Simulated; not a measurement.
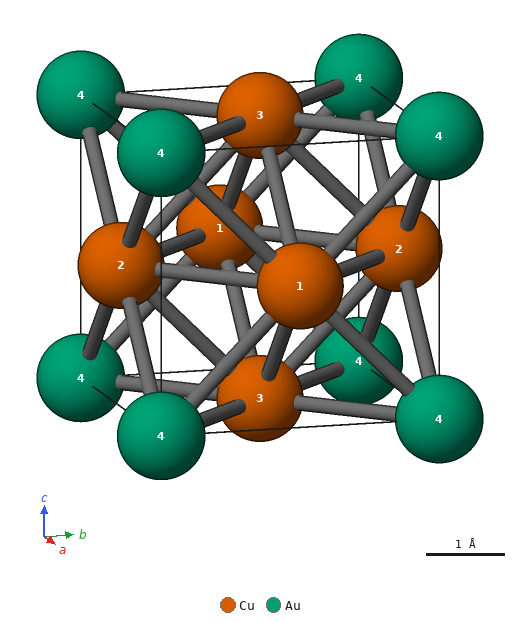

Fig. 1: The structure as given in the input (ball-and-stick view of the cell of the calculation, seen slightly off an axis; atoms are numbered from 1 in the order of the input). An atom can appear more than once, as a periodic image. Near neighbours in the periodic cell (some may lie outside the picture): Cu has 4 Au at 2.64 Å and 8 Cu at 2.64 Å; Au has 12 Cu at 2.64 Å.

**Single-point calculation of Cu3Au**

- system: Cu3Au (Pm-3m, 4 atoms in the cell)
- method: DFT, r2SCAN, dispersion d3bj, plane waves, PAW, spin-polarised

The structure derives from an entry of the Crystallography Open Database. Figures and captions count atoms from 1; the log counts them from 0 in places.

### Output
```
Warning: the engine holds no damping parameters fitted to this dispersion correction and functional, so the run takes those fitted to r2scan beside the three-body term, which d3bj leaves out (hamiltonian.dispersion, under Limitations)
Engine: dft, aarch64-unknown-linux-gnu
Pseudopotentials: kind: paw
Pseudopotential: Cu, paw, valence charge 19, recommended cutoff 500 eV (meta_gga), Cu.paw
Pseudopotential: Au, paw, valence charge 19, recommended cutoff 500 eV (meta_gga), Au.paw
Functional definition: r2SCAN
  parameter k0 = 0.174
  parameter k1 = 0.065
  parameter a1 = 4.9479
  exchange = r2scan_x(k0 = k0, k1 = k1, a1 = a1)
  correlation = r2scan_c
Crystal: 4 atoms, lattice volume = 52.314 Å³
Basis set: ecut = 500 eV, 1357 PW (Γ), exchange–correlation on 120×120×120 points (64 copies of the dense FFT grid, shifted against one another)
Bands: 47, of which v1, the nominal top of the filled ones, is band 38 counted from 1 (37 counted from 0)
Symmetry: 48 space group operations
Space group: Pm-3m (ITA 221), of the structure as read, at distance tolerance 3.7e-5 Å
Magnetic group: BNS 221.92 (UNI 1594), of the structure as read, at distance tolerance 3.7e-5 Å
k-points: 35 of 1000
Non-local potential: Cu, projectors of the file, l = 0: 3, l = 1: 2, l = 2: 3, l = 3: 1
Non-local potential: Au, projectors of the file, l = 0: 3, l = 1: 2, l = 2: 2, l = 3: 1
PAW form: soft (Blöchl's): semilocal exchange-correlation on the pseudo side does not see the compensation charge
PAW frozen core: Cu, regenerated for the run's functional (the file was generated under x = pbe(κ = 0.804, μ = 0.2195149727645171), c = pbe(β = 0.06672455060314922))
PAW frozen core: Au, regenerated for the run's functional (the file was generated under x = pbe(κ = 0.804, μ = 0.2195149727645171), c = pbe(β = 0.06672455060314922))
PAW one-centre angular grid: Cu, 590 points (default); XC on 160 Gauss nodes
PAW one-centre angular grid: Au, 590 points (default); XC on 160 Gauss nodes
Initial density: superposition of atomic densities (chi_scale 0.1, normalization cell, long waves kept (reshape's long-wave potential 0.00 eV rms))
Starting moments: Σ|m| = 0.8 μB on 4 of 4 sites
Initial wavefunctions: pseudopotential atomic-orbital guess
Functional: x = r2scan, c = r2scan; τ floored in thin density (d = 2e-4 eV/Å³)
SCF iter   1: F=—  HF=-33061.309447 eV  |F-HF|=—  |Δ(HF+E_count)|=         —  Δρ=7.25e-2 (↑7.25e-2 ↓7.03e-2)  dr2=1.62e1  dr2_τ=1.52e-1  dr2_m=1.99e-1  M=0.138 μB ∫|m|=0.152 μB  β_m=0.30  ethr=3.10e-3  ⟨swp⟩=5.3  Hψ=10685  notcnv=0  defer=34
preconditioner: auto → Kerker (q_TF=auto, 2.904 Å⁻¹)  [metal: Δε(μ)=0.029 eV  Ē_g=11.694 eV  σ=0.050 eV  W_gap=0.31  n_scr=18 (ndim 8)  ℏωp=34.1 eV  f_vac=0.000  D(μ)=1.51/eV (n_scr^D=6)]
spin=Collinear: Kerker preconditioning applied to the charge; magnetization (m = ρ↑ − ρ↓) channel mixes plain (no charge-response kernel on spin).
SCF iter   2: F=—  HF=-33059.064964 eV  |F-HF|=—  |Δ(HF+E_count)|=    2.24e0  Δρ=4.36e-2 (↑4.36e-2 ↓3.22e-2)  dr2=4.30e0  dr2_τ=3.91e-2  dr2_m=1.10e-1  M=0.101 μB ∫|m|=0.106 μB  β_m=0.30  ethr=3.10e-3  ⟨swp⟩=2.2  Hψ=5219  notcnv=0  defer=248  κ⁻¹=1.0e0(r=1)
SCF iter   3: F=—  HF=-33058.402216 eV  |F-HF|=—  |Δ(HF+E_count)|=   6.63e-1  Δρ=2.11e-2 (↑2.11e-2 ↓1.23e-2)  dr2=4.60e-1  dr2_τ=2.53e-2  dr2_m=6.29e-2  M=0.065 μB ∫|m|=0.072 μB  β_m=0.30  ethr=3.10e-3  ⟨swp⟩=2.1  Hψ=5226  notcnv=0  defer=244  κ⁻¹=2.2e-2(r=2)
SCF iter   4: F=—  HF=-33058.478762 eV  |F-HF|=—  |Δ(HF+E_count)|=   7.65e-2  Δρ=1.49e-2 (↑1.49e-2 ↓1.01e-2)  dr2=1.40e-1  dr2_τ=5.46e-3  dr2_m=3.35e-2  M=0.057 μB ∫|m|=0.063 μB  β_m=0.30  ethr=6.05e-4  ⟨swp⟩=2.3  Hψ=5323  notcnv=0  defer=244  κ⁻¹=1.2e-3(r=3)
SCF iter   5: F=—  HF=-33058.484602 eV  |F-HF|=—  |Δ(HF+E_count)|=   5.84e-3  Δρ=9.94e-3 (↑5.95e-3 ↓9.94e-3)  dr2=4.66e-2  dr2_τ=1.14e-3  dr2_m=1.94e-2  M=0.041 μB ∫|m|=0.050 μB  β_m=0.30  ethr=1.85e-4  ⟨swp⟩=2.5  Hψ=6276  notcnv=0  defer=254  κ⁻¹=2.6e-5(r=4)
SCF iter   6: F=—  HF=-33058.542620 eV  |F-HF|=—  |Δ(HF+E_count)|=   5.80e-2  Δρ=8.76e-3 (↑8.76e-3 ↓4.95e-3)  dr2=9.62e-2  dr2_τ=1.70e-3  dr2_m=1.15e-2  M=0.032 μB ∫|m|=0.038 μB  β_m=0.30  ethr=6.14e-5  ⟨swp⟩=2.8  Hψ=6594  notcnv=0  defer=254  κ⁻¹=1.1e-5(r=5)
SCF iter   7: F=—  HF=-33058.525993 eV  |F-HF|=—  |Δ(HF+E_count)|=   1.66e-2  Δρ=6.54e-3 (↑2.29e-3 ↓6.54e-3)  dr2=1.76e-2  dr2_τ=3.82e-4  dr2_m=6.71e-3  M=0.023 μB ∫|m|=0.030 μB  β_m=0.36  ethr=6.14e-5  ⟨swp⟩=2.0  Hψ=5353  notcnv=0  defer=254
Mixer restart at iter 7: flushing history
spin-set hold released at iteration 7 (site moments contracting): the magnetisation degrees of freedom join the quasi-Newton model from the next iteration; the mixer history was flushed
SCF iter   8: F=—  HF=-33058.524606 eV  |F-HF|=—  |Δ(HF+E_count)|=   1.39e-3  Δρ=3.66e-3 (↑2.03e-3 ↓3.66e-3)  dr2=4.65e-3  dr2_τ=5.25e-5  dr2_m=3.30e-3  M=0.018 μB ∫|m|=0.024 μB  β_m=0.39  ethr=2.32e-5  ⟨swp⟩=1.0  Hψ=3037  notcnv=0  defer=254  κ⁻¹=1.0e0(r=1)
SCF iter   9: F=—  HF=-33058.523474 eV  |F-HF|=—  |Δ(HF+E_count)|=   1.13e-3  Δρ=1.73e-3 (↑7.55e-4 ↓1.73e-3)  dr2=1.36e-3  dr2_τ=5.85e-6  dr2_m=5.90e-4  M=0.009 μB ∫|m|=0.014 μB  β_m=0.30  ethr=6.11e-6  ⟨swp⟩=2.1  Hψ=4581  notcnv=0  defer=254  κ⁻¹=1.1e-1(r=2)
SCF iter  10: F=—  HF=-33058.523567 eV  |F-HF|=—  |Δ(HF+E_count)|=   9.24e-5  Δρ=6.07e-4 (↑6.07e-4 ↓4.11e-4)  dr2=3.25e-4  dr2_τ=1.15e-6  dr2_m=6.11e-6  M=0.002 μB ∫|m|=0.006 μB  β_m=0.30  ethr=1.79e-6  ⟨swp⟩=2.0  Hψ=4527  notcnv=0  defer=254  κ⁻¹=5.6e-3(r=3)
SCF iter  11: F=—  HF=-33058.523917 eV  |F-HF|=—  |Δ(HF+E_count)|=   3.50e-4  Δρ=5.28e-4 (↑5.28e-4 ↓3.51e-4)  dr2=2.58e-4  dr2_τ=5.01e-7  dr2_m=4.51e-6  M=0.001 μB ∫|m|=0.004 μB  β_m=0.46  ethr=4.28e-7  ⟨swp⟩=2.2  Hψ=4570  notcnv=0  defer=254  κ⁻¹=1.4e-3(r=4)
SCF iter  12: F=—  HF=-33058.524073 eV  |F-HF|=—  |Δ(HF+E_count)|=   1.57e-4  Δρ=2.80e-4 (↑2.80e-4 ↓2.70e-4)  dr2=1.33e-4  dr2_τ=1.83e-7  dr2_m=1.78e-7  M=-0.001 μB ∫|m|=0.001 μB  β_m=0.38  ethr=3.40e-7  ⟨swp⟩=2.0  Hψ=5590  notcnv=0  defer=254  κ⁻¹=7.2e-5(r=5)
SCF iter  13: F=—  HF=-33058.524049 eV  |F-HF|=—  |Δ(HF+E_count)|=   2.48e-5  Δρ=1.11e-4 (↑1.11e-4 ↓7.45e-5)  dr2=1.18e-5  dr2_τ=5.16e-8  dr2_m=1.45e-6  M=-0.000 μB ∫|m|=0.000 μB  β_m=0.33  ethr=1.76e-7  ⟨swp⟩=2.1  Hψ=3996  notcnv=0  defer=254  κ⁻¹=1.1e-5(r=6)
SCF iter  14: F=—  HF=-33058.524065 eV  |F-HF|=—  |Δ(HF+E_count)|=   1.62e-5  Δρ=2.41e-4 (↑2.41e-4 ↓2.13e-4)  dr2=5.95e-5  dr2_τ=2.19e-7  dr2_m=1.75e-7  M=-0.000 μB ∫|m|=0.001 μB  β_m=1.20  ethr=1.56e-8  ⟨swp⟩=2.0  Hψ=5412  notcnv=0  defer=254  κ⁻¹=2.8e-6(r=7)
SCF iter  15: F=—  HF=-33058.524062 eV  |F-HF|=—  |Δ(HF+E_count)|=   3.18e-6  Δρ=6.21e-5 (↑6.21e-5 ↓4.76e-5)  dr2=3.84e-6  dr2_τ=1.59e-8  dr2_m=2.84e-8  M=-0.000 μB ∫|m|=0.001 μB  β_m=1.20  ethr=1.56e-8  ⟨swp⟩=2.0  Hψ=4860  notcnv=0  defer=254  κ⁻¹=2.5e-6(r=8)
SCF iter  16: F=—  HF=-33058.524061 eV  |F-HF|=—  |Δ(HF+E_count)|=   1.31e-7  Δρ=2.93e-5 (↑2.93e-5 ↓2.06e-5)  dr2=8.33e-7  dr2_τ=4.11e-9  dr2_m=1.11e-8  M=-0.000 μB ∫|m|=0.001 μB  β_m=0.30  ethr=5.05e-9  ⟨swp⟩=1.0  Hψ=3036  notcnv=0  defer=254  κ⁻¹=1.2e-6(r=8)
SCF iter  17: F=—  HF=-33058.524063 eV  |F-HF|=—  |Δ(HF+E_count)|=   1.02e-6  Δρ=5.47e-6 (↑4.87e-6 ↓5.47e-6)  dr2=7.48e-9  dr2_τ=2.68e-10  dr2_m=8.46e-9  M=-0.000 μB ∫|m|=0.000 μB  β_m=0.30  ethr=1.32e-10  ⟨swp⟩=2.3  Hψ=11722  notcnv=0  κ⁻¹=1.6e-7(r=8)
SCF iter  18: F=—  HF=-33058.524063 eV  |F-HF|=—  |Δ(HF+E_count)|=   1.61e-7  Δρ=3.73e-6 (↑3.73e-6 ↓3.63e-6)  dr2=5.67e-9  dr2_τ=1.16e-10  dr2_m=4.41e-9  M=-0.000 μB ∫|m|=0.000 μB  β_m=0.64  ethr=9.85e-12  ⟨swp⟩=3.0  Hψ=8884  notcnv=0  κ⁻¹=2.8e-6(r=8)
SCF iter  19: F=—  HF=-33058.524063 eV  |F-HF|=—  |Δ(HF+E_count)|=   7.61e-8  Δρ=1.24e-6 (↑1.24e-6 ↓1.06e-6)  dr2=1.62e-9  dr2_τ=1.43e-11  dr2_m=8.05e-11  M=0.000 μB ∫|m|=0.000 μB  β_m=0.30  ethr=7.47e-12  ⟨swp⟩=3.0  Hψ=8892  notcnv=0  κ⁻¹=6.4e-7(r=8)
SCF iter  20: F=-33058.524063 eV  HF=-33058.524063 eV  |F-HF|=1.16e-9  |Δ(HF+E_count)|=   6.29e-9  Δρ=1.02e-6 (↑1.02e-6 ↓7.96e-7)  dr2=8.95e-10  dr2_τ=7.16e-12  dr2_m=1.73e-11  M=0.000 μB ∫|m|=0.000 μB  ethr=2.13e-12  ⟨swp⟩=3.0  Hψ=8218  notcnv=0
SCF 1 converged in 20 iterations: F = -33058.524063 eV  dr2 = 8.95e-10
  greatest PAW one-centre occupation: 1.003 electrons in one spin orbital (limit 2), on the Au atom at site 3 (counted from 0), in its partial waves of l = 0
```

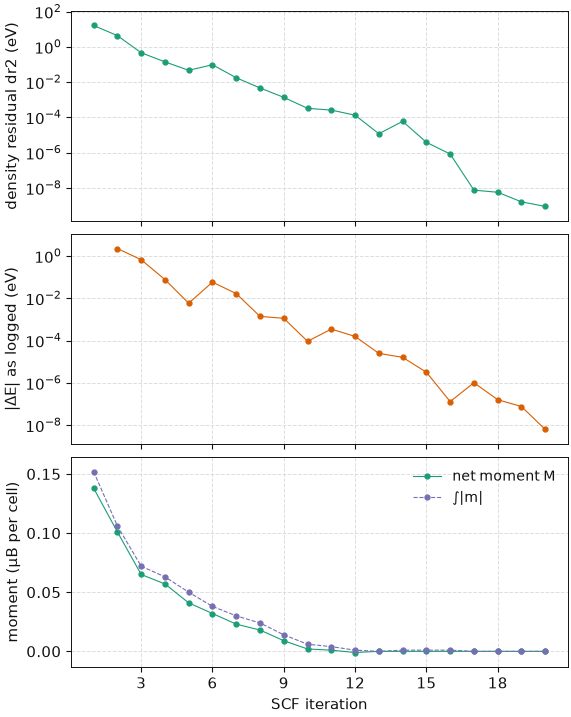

Fig. 2: Convergence of the self-consistent field: density residual dr2, size of the energy change and magnetic moment against the SCF iteration. The residual falls unevenly and jumps up by a factor of two or more 2 times on the way down. The net moment goes from 0.1 to 0.0 μB per cell, and ∫|m| falls to zero.

```
WARN: the starting moments were not kept: the SCF closed with an absolute magnetisation of 1.4e-5 μB, where they sum to 0.8 μB in size (4 sites). That is at most 0.1 of that sum. Measured as dr2_m measures the in/out step, that magnetisation stands 1.0e-10 eV from none, at or under the dr2_threshold of 1.0e-7 eV: it is no larger than a step whose dr2_m would equal this threshold. The system may hold no moment; this SCF shows only that its start led to no more than that. To try another start: raise the starting moments (crystal.atoms[].spin, magnetization.per_species, magnetization.initial_magnetization, or on a non-collinear deck that types none of these the spinor_matrix: blocks that start its atoms; where the total moment is fixed, keep their sum and leave initial_magnetization as it is; typed ones take the place of any that the run laid by itself, positive ones on a crystal's lanthanoids without a Hubbard term where scf.initial_density.shell_occupations: [] is typed) or, if the notice of its spin-set hold's release reads "site moments contracting" or "site moments show no strong build", lengthen the hold (scf.mixing.spin_hold: { on: { confirm: 4 } }). Each may lead to a state that holds a moment. A second SCF, from the converged charge density, with the starting moments and any scf.initial_density.shell_occupations laid on it anew, would have followed, and was not run: the deck does not ask for one (magnetization.retry_lost_moments is false, the default). To let it run, set magnetization.retry_lost_moments: true and run the deck again, where that key's refused combinations let it; where memory then withholds it, that run's warning says so.
this state was not tested for a lower state beside it, because the mixer in use, unlike msr1, does not test its closes by its own steps (another_mixer; see scf.mixing.algorithm and scf.lower_state_search)
SCF converged after 20 iterations
Magnetization: 0.0000 μB (38.0000 up, 38.0000 down)
Absolute magnetization: 0.0000 μB (∫|ρ↑−ρ↓|, with the PAW one-centre terms)
Spin contamination: 0.0000 ħ² per cell (⟨S²⟩ above its minimum at these occupations)
Per-site moments (μB) at R_I (Å): [(2.2239939835099965e-6, 1.0908888198628695), (2.223993983796652e-6, 1.0908888198628695), (2.2239939837031946e-6, 1.0908888198628695), (3.6559797892544095e-7, 1.0908888198628695)]
Free energy (F): -33058.524063 eV
Harris-Foulkes:  -33058.524063 eV  (|F-HF|=1.16e-9)
Internal energy: -33058.521873 eV  (E = F + TS)
E sigma→0 (E₀):  -33058.522968 eV
Entropy (-TS):   -0.002190 eV (-0.548 meV/atom)
Fermi energy:    18.102950 eV
--- Per-component energies (eV) ---
  E_band       = -1352.242453
  E_kinetic    = 1504.637779
  E_local      = -14056.393964  (includes V_loc(G=0)·N_el)
  E_nonlocal   = 1270.452828
  E_hartree    = 6212.968470
  E_xc         = -469.027546
  E_vxc        = -679.850245  (∫ρ·V_xc dr)
  E_paw        = -14773.832401  (= ΣΔE_a)
  E_vpaw       = -1864.662624  (= ΣTr[D̂ρ^β])
  E_aug_tail   = 0.001095  (compensation charges beyond the density's cutoff)
  E_vtau       = 47.632058  (kinetic-family band-sum trace: ∫τ·v_τ [+ j·A + Jᵃ·Aᵃ] dr)
  E_ewald      = -12745.114369
  E_disp       = -1.134117  (pairwise vdW)
  E_core_change = -1.079648  (= ΣΔE_core)
  E_smearing   = -0.002190  (= −TS)
  E_closure    = -0.000000  (closes the sum)
  Σ components = -33058.524063   (vs F -33058.524063, Δ=0.00e0)
--- Forces (eV/Å), atoms counted from 1 ---
  atom   1  Cu     0.00000000    -0.00000000    -0.00000000
  atom   2  Cu     0.00000000    -0.00000000     0.00000000
  atom   3  Cu     0.00000000    -0.00000000    -0.00000000
  atom   4  Au    -0.00000000     0.00000000    -0.00000000
  max |Σ_I F_I| component: 2.39e-28 eV/Å
--- Stress (GPa, compression-positive) ---
       -4.083962       0.000000       0.000000
        0.000000      -4.083962       0.000000
        0.000000       0.000000      -4.083962
  P = ⅓ Tr σ = -4.0840 GPa (-40.840 kbar)
```

This output came from the following input.

### The input
```yaml
crystal:
  lattice:
    - [3.7399994281, 0.0, 0.0]
    - [0.0, 3.7399994281, 0.0]
    - [0.0, 0.0, 3.7399994281]
  atoms:
    - { symbol: Cu, position: [0.0, 0.5, 0.5], spin: 0.2 }
    - { symbol: Cu, position: [0.5, 0.0, 0.5], spin: 0.2 }
    - { symbol: Cu, position: [0.5, 0.5, 0.0], spin: 0.2 }
    - { symbol: Au, position: [0.0, 0.0, 0.0], spin: 0.2 }
basis:
  ecutwfc: 500
  ecutrho_ratio: 4
kpoints:
  mp_grid: { grid: [10, 10, 10], shift: [0.5, 0.5, 0.5] }
hamiltonian:
  xc: r2scan
  dispersion: d3bj
scf:
  occupations: { method: gaussian, width: 0.05 }
output:
  forces: true
  stress: true
magnetization:
  spin_polarized: true
```

Command:
```bash
dft run input.yaml --threads 4 --pin off --max-ram 9216MiB --backend cpu --events-out ev --progress --plain --runs-dir out
```

### Key numbers

```json
{"quantity": "outcome", "value": "converged"}
{"quantity": "space group (tolerance 0.01 Å)", "value": "Pm-3m (221)"}
{"quantity": "electrons treated", "value": "76"}
{"quantity": "free energy", "value": "−33058.5241 eV"}
{"quantity": "Fermi energy", "value": "18.103 eV"}
{"quantity": "net moment of the cell", "value": "0.00 μB"}
{"quantity": "integrated absolute moment", "value": "0.00 μB"}
{"quantity": "pressure", "value": "−4.08 GPa"}
{"quantity": "largest force (length of the vector)", "value": "under 0.001 eV/Å"}
{"quantity": "hardware", "value": "4 threads of Arm Neoverse V1, 24 GiB of memory available, shared host"}
{"quantity": "wall time", "value": "14 s (CPU time 50 s)"}
{"quantity": "peak memory", "value": "0.59 GiB"}
```

Settings chosen away from the usual ones: kpoints.mp_grid.shift = [0.5, 0.5, 0.5], hamiltonian.dispersion = "d3bj", magnetization = {"spin_polarized": true}. Notes on the run: some starting moments were not kept; the state was not tested for a lower one; the dispersion correction has no parameters fitted for this combination and takes those fitted for r2SCAN with other terms. Spin–orbit coupling is left out, which matters for Au.
